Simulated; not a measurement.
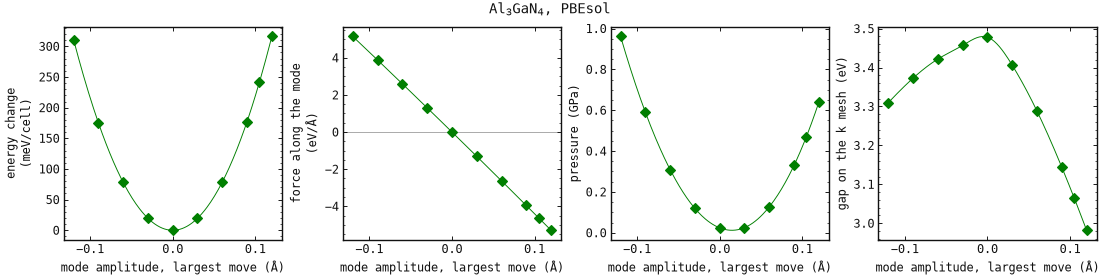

Plotted: energy change, force along the mode, pressure and gap on the k mesh against mode amplitude for Al₃GaN₄, space group Pm (No. 6).

Structure:
```xyz
8
Lattice="5.0434 0.0000 0.0001 0.0000 3.1301 0.0000 -0.0032 0.0000 5.4180" Properties=species:S:1:pos:R:3 pbc="T T T"
Al    2.5223    1.5650    0.9066
Al    0.0019    1.5650    4.5230
Al    0.0044    0.0000    1.7971
Ga    2.5166    0.0000    3.6095
N     0.5585    0.0000    3.6102
N     0.6170    1.5650    0.9057
N     3.1500    1.5650    4.5522
N     3.1419    0.0000    1.7679
```

Displacement pattern for amplitude 1 (x, y, z for each atom, in the order of the cell):
```tsv
atom	x	y	z
Al1	0.04	0.00	1.00
Al2	0.50	0.00	-0.03
Al3	-0.32	0.00	-0.18
Ga4	-0.14	0.00	-0.51
N5	0.07	0.00	-0.37
N6	0.05	0.00	0.29
N7	0.02	0.00	0.64
N8	0.12	0.00	0.45
```

Computed with an electronic-structure code: a normal mode of the cell frozen into a crystal at growing amplitude, by plane-wave density functional theory with PAW datasets, free energies less that of the undisturbed cell, pressure positive in compression; scalar-relativistic. Level: PBEsol, no spin polarisation.

wave cutoff 420 eV; k mesh 6×8×4; occupations Gaussian; smearing width 0.05 eV; k shift (0, 0, 0) (mesh steps); start relaxed.

Does the undistorted structure sit at the bottom of the curve?

Answer. Yes: the energy rises on both sides of the starting structure, which is therefore a minimum along this path.

What does the force along the mode do across the range?

Answer. It falls from 5.1 eV/Å at mode amplitude −0.120 Å to −5.3 eV/Å at 0.120 Å, and changes sign near 0.000 Å.

The computed values:

```
mode amplitude, largest move (Å)  energy change (meV/cell)  force along the mode (eV/Å)  pressure (GPa)  gap on the k mesh (eV)
                          -0.120                     310.8                          5.1           0.961                   3.310
                          -0.090                     175.4                          3.9           0.590                   3.373
                          -0.060                      78.2                          2.6           0.309                   3.422
                          -0.030                      19.6                          1.3           0.119                   3.457
                           0.000                       0.0                          0.0           0.024                   3.478
                           0.030                      19.6                         -1.3           0.025                   3.406
                           0.060                      78.6                         -2.6           0.127                   3.288
                           0.090                     177.3                         -4.0           0.330                   3.144
                           0.105                     241.7                         -4.6           0.471                   3.065
                           0.120                     316.1                         -5.3           0.639                   2.982
```

Cost: 10 of the runs behind this (PBEsol single point; inputs of 8 atoms) took 2.4 to 3.3 s of wall time each (median 2.6 s), on 2 threads of AMD EPYC 9R45 (Zen 5). Launch command: `dft run input.yaml --threads 2 --pin off --max-ram 5120MiB --backend cpu --events-out ev --progress --plain --runs-dir out`. The hosts were shared with other jobs. The program was a development build.
